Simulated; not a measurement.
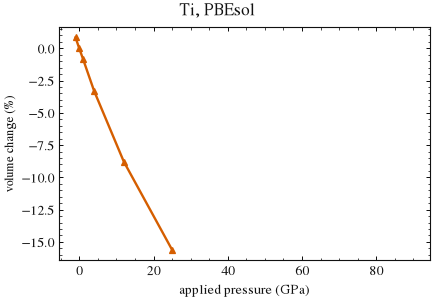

Plotted: volume change against applied pressure for Ti, space group Im-3m (No. 229).

Cell as given: a = 2.780 Å, b = 2.780 Å, c = 2.780 Å, α = 109.47°, β = 109.47°, γ = 109.47°; 1 atom.

Computed with an electronic-structure code: volume, enthalpy and cell of a crystal along a series of hydrostatic pressures at zero temperature, keeping its symmetry; changes are against the given cell; the k mesh follows the cell and the gap; plane waves with PAW datasets, Γ-centred k mesh. Level: PBEsol, no spin polarisation.

- wave cutoff: 420 eV
- occupations: Gaussian
- k mesh at zero pressure: 18×18×18
- smearing width at zero pressure: 0.1 eV

The points at applied pressure 50 GPa and 90 GPa are left out of the plot. What values does the calculation give there?

| applied pressure (GPa) | volume change (%) |
| --- | --- |
| 50 | −24.89 |
| 90 | −34.73 |

Note: far from the equilibrium volume.

Cost: 8 timed runs behind this took 6.2 to 16 s of wall time each (median 11 s), on one thread of Arm Neoverse V1 or Intel Xeon Platinum 8259CL (Skylake/Cascade Lake). Among them: PBEsol cell relaxation, 13 s. The hosts were shared with other jobs. The program was a development build.
